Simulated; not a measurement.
System: W15S28 (cell with a defect).

The calculation's input:

```
crystal:
  lattice:
    - [7.8852229175, -2.7315213444, 0.0]
    - [-6.308178334, -5.4630426888, 0.0]
    - [0.0, 0.0, -12.1448340132]
  atoms:
    - { symbol: W, position: [0.0952380952, 0.619047619, 0.25] }
    - { symbol: W, position: [0.380952381, 0.4761904762, 0.25] }
    - { symbol: W, position: [0.9523809524, 0.1904761905, 0.25] }
    - { symbol: W, position: [0.6666666667, 0.3333333333, 0.25] }
    - { symbol: W, position: [0.2380952381, 0.0476190476, 0.25] }
    - { symbol: W, position: [0.8095238095, 0.7619047619, 0.25] }
    - { symbol: W, position: [0.5238095238, 0.9047619048, 0.25] }
    - { symbol: W, position: [0.3333333333, 0.6666666667, 0.75] }
    - { symbol: W, position: [0.619047619, 0.5238095238, 0.75] }
    - { symbol: W, position: [0.1904761905, 0.2380952381, 0.75] }
    - { symbol: W, position: [0.9047619048, 0.380952381, 0.75] }
    - { symbol: W, position: [0.4761904762, 0.0952380952, 0.75] }
    - { symbol: W, position: [0.0476190476, 0.8095238095, 0.75] }
    - { symbol: W, position: [0.7619047619, 0.9523809524, 0.75] }
    - { symbol: S, position: [0.0952380952, 0.619047619, 0.8796577967] }
    - { symbol: S, position: [0.380952381, 0.4761904762, 0.8796577967] }
    - { symbol: S, position: [0.9523809524, 0.1904761905, 0.8796577967] }
    - { symbol: S, position: [0.6666666667, 0.3333333333, 0.8796577967] }
    - { symbol: S, position: [0.2380952381, 0.0476190476, 0.8796577967] }
    - { symbol: S, position: [0.8095238095, 0.7619047619, 0.8796577967] }
    - { symbol: S, position: [0.5238095238, 0.9047619048, 0.8796577967] }
    - { symbol: S, position: [0.3333333333, 0.6666666667, 0.3796577967] }
    - { symbol: S, position: [0.619047619, 0.5238095238, 0.3796577967] }
    - { symbol: S, position: [0.1904761905, 0.2380952381, 0.3796577967] }
    - { symbol: S, position: [0.9047619048, 0.380952381, 0.3796577967] }
    - { symbol: S, position: [0.4761904762, 0.0952380952, 0.3796577967] }
    - { symbol: S, position: [0.0476190476, 0.8095238095, 0.3796577967] }
    - { symbol: S, position: [0.7619047619, 0.9523809524, 0.3796577967] }
    - { symbol: S, position: [0.0952380952, 0.619047619, 0.6203422033] }
    - { symbol: S, position: [0.380952381, 0.4761904762, 0.6203422033] }
    - { symbol: S, position: [0.9523809524, 0.1904761905, 0.6203422033] }
    - { symbol: S, position: [0.6666666667, 0.3333333333, 0.6203422033] }
    - { symbol: S, position: [0.2380952381, 0.0476190476, 0.6203422033] }
    - { symbol: S, position: [0.8095238095, 0.7619047619, 0.6203422033] }
    - { symbol: S, position: [0.5238095238, 0.9047619048, 0.6203422033] }
    - { symbol: S, position: [0.3333333333, 0.6666666667, 0.1203422033] }
    - { symbol: S, position: [0.619047619, 0.5238095238, 0.1203422033] }
    - { symbol: S, position: [0.1904761905, 0.2380952381, 0.1203422033] }
    - { symbol: S, position: [0.9047619048, 0.380952381, 0.1203422033] }
    - { symbol: S, position: [0.4761904762, 0.0952380952, 0.1203422033] }
    - { symbol: S, position: [0.0476190476, 0.8095238095, 0.1203422033] }
    - { symbol: S, position: [0.7619047619, 0.9523809524, 0.1203422033] }
    - { symbol: W, position: [0.0, 0.0, 0.8076923077] }
  host:
    lattice:
      - [3.154089167, 0.0, 0.0]
      - [-1.5770445835, 2.7315213444, 0.0]
      - [0.0, 0.0, 12.1448340132]
    atoms:
      - { symbol: W, position: [0.3333333333, 0.6666666667, 0.75] }
      - { symbol: W, position: [0.6666666667, 0.3333333333, 0.25] }
      - { symbol: S, position: [0.3333333333, 0.6666666667, 0.1203422033] }
      - { symbol: S, position: [0.6666666667, 0.3333333333, 0.6203422033] }
      - { symbol: S, position: [0.3333333333, 0.6666666667, 0.3796577967] }
      - { symbol: S, position: [0.6666666667, 0.3333333333, 0.8796577967] }
basis:
  ecutwfc: 420
  xc_grid: 2
kpoints:
  mp_grid: { grid: [2, 2, 2], shift: [0.0, 0.0, 0.0] }
hamiltonian:
  xc: pbe
  dispersion: d3bj
scf:
  occupations: { method: gaussian, width: 0.01 }
output:
  forces: true
  stress: false
  eigenvalues: true
  charged_corrections:
    defect_position: [0.0, 0.0, 0.80769231]
    epsilon: [[14.17, 0.0, 0.0], [0.0, 14.17, 0.0], [0.0, 0.0, 6.6534]]
  write_density: true
  write_potential: true
  elf: true
  volumetric_format: npy
relax:
  adjacent_minimum: "off"
  f_tol: 0.025
  max_steps: 45
```

Run with:

```sh
dft run input.yaml --threads 4 --pin off --max-ram 6144MiB --backend cpu --events-out ev --progress --plain --runs-dir out
```

The fields are those of the relaxed geometry.

These are results of an electronic-structure code, DFT PBE+D3(BJ), scalar-relativistic, plane waves, PAW, not measurements.

What can the converged valence pseudo-density and electron localisation function tell about the bonding?

W–S (2.23 Å): ρ is about 0.87 e/Å³ halfway; the ELF peaks at about 0.80 in the valence shell of S, 0.8 Å from its nucleus, and is about 0.45 at the midpoint.
W–S (2.39 Å): ρ is about 0.65 e/Å³ halfway; the ELF peaks at about 0.85 in the valence shell of S, 0.8 Å from its nucleus, and is about 0.50 at the midpoint.
W–S (2.44 Å): ρ is about 0.59 e/Å³ halfway; the ELF peaks at about 0.85 in the valence shell of S, 0.8 Å from its nucleus, and is about 0.45 at the midpoint.

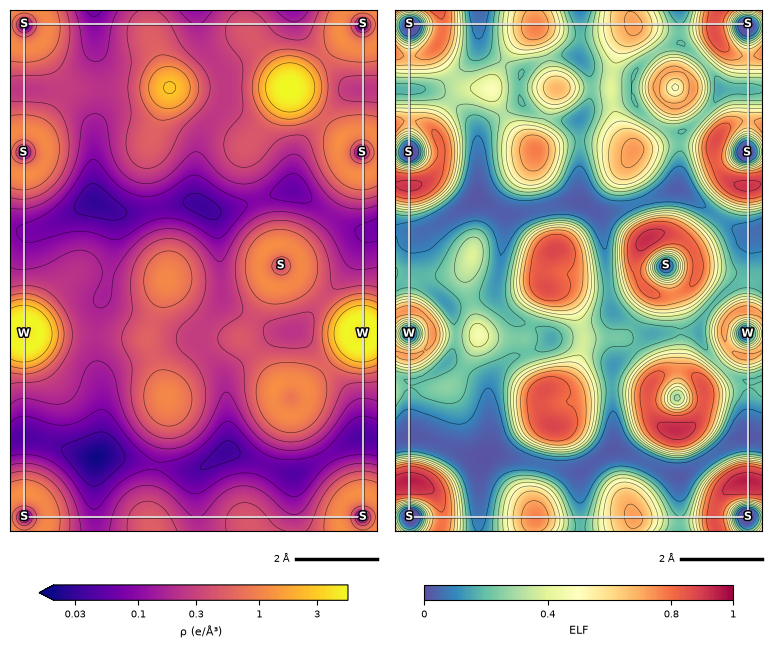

Computed valence pseudo-density and electron localisation function on the (100) plane of the calculation cell, in this order. Atoms just off the plane (W, 0.3 Å away and S, 0.4 Å away) can leave unmarked features too.

The density is the valence pseudo-density of a PAW calculation; it isn't the true density close to the nuclei.

Run time: a run of the PBE+D3(BJ) relaxation behind this (43 atoms in its input) took 10 min of wall time on 4 threads of Arm Neoverse N1, with a peak memory of 3.2 GiB. The machine was shared, so the time is rough. The program was a development build.
